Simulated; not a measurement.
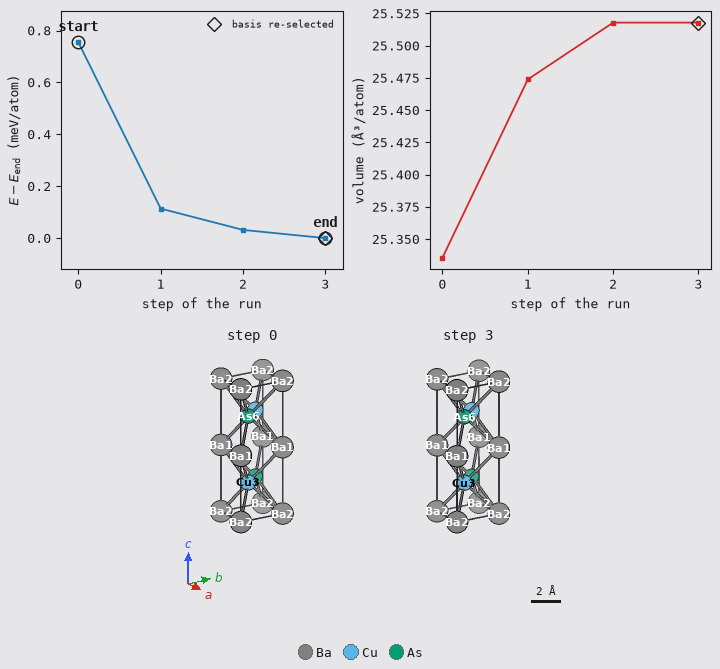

First and last geometry of a relaxation of crystalline BaCuAs (set up in P6_3/mmc), with the history of the run. A ball-and-stick model of the cell of the calculation, seen slightly off an axis.

All numbers below come from an electronic-structure code, DFT PBE, scalar-relativistic, plane waves, PAW.

Input
```yaml
crystal:
  lattice:
    - [4.33874369, 0.0, 0.0]
    - [-2.16937184, 3.7574625, 0.0]
    - [0.0, 0.0, 9.32447052]
  atoms:
    - { symbol: Ba, position: [0.0, 0.0, 0.5] }
    - { symbol: Ba, position: [0.0, 0.0, 0.0] }
    - { symbol: Cu, position: [0.66666669, 0.33333334, 0.25] }
    - { symbol: Cu, position: [0.33333334, 0.66666669, 0.75] }
    - { symbol: As, position: [0.33333334, 0.66666669, 0.25] }
    - { symbol: As, position: [0.66666669, 0.33333334, 0.75] }
basis:
  ecutwfc: 420
kpoints:
  mp_grid: { grid: [12, 12, 4] }
hamiltonian:
  xc: pbe
scf:
  occupations: { method: gaussian, width: 0.1 }
output:
  forces: true
  stress: true
  eigenvalues: true
relax:
  adjacent_minimum: "off"
  f_tol: 0.01
  max_steps: 80
  cell: { stress_tol: 0.05 }
```

Command:
```bash
dft run input.yaml --threads 1 --pin off --max-ram 2048MiB --backend cpu --events-out ev --progress --plain --runs-dir out
```

> Did the run converge, and what did it change?

It converged. Over 2 accepted moves (3 points after the start) the energy falls by 0.8 meV per atom. All forces vanish by symmetry, so only the cell relaxes. The pressure goes from 0.45 to 0.01 GPa. At 1 point the geometry stayed and the basis and grid were re-selected for the new cell (energy shift of less than 0.05 meV per atom at most each time). The atoms keep their places relative to the cell (all moves are under 0.005 Å). Cell: a = b 4.339 → 4.367 Å (+0.7 %), c 9.324 → 9.269 Å (−0.6 %). Volume +0.7 %. Among the contacts that change: Cu3–As5 2.505 → 2.521 Å. The space group stays P6_3/mmc (No. 194). The run took 2.2 min on 1 thread of Arm Neoverse V2, on a shared host, peak memory 0.64 GiB.
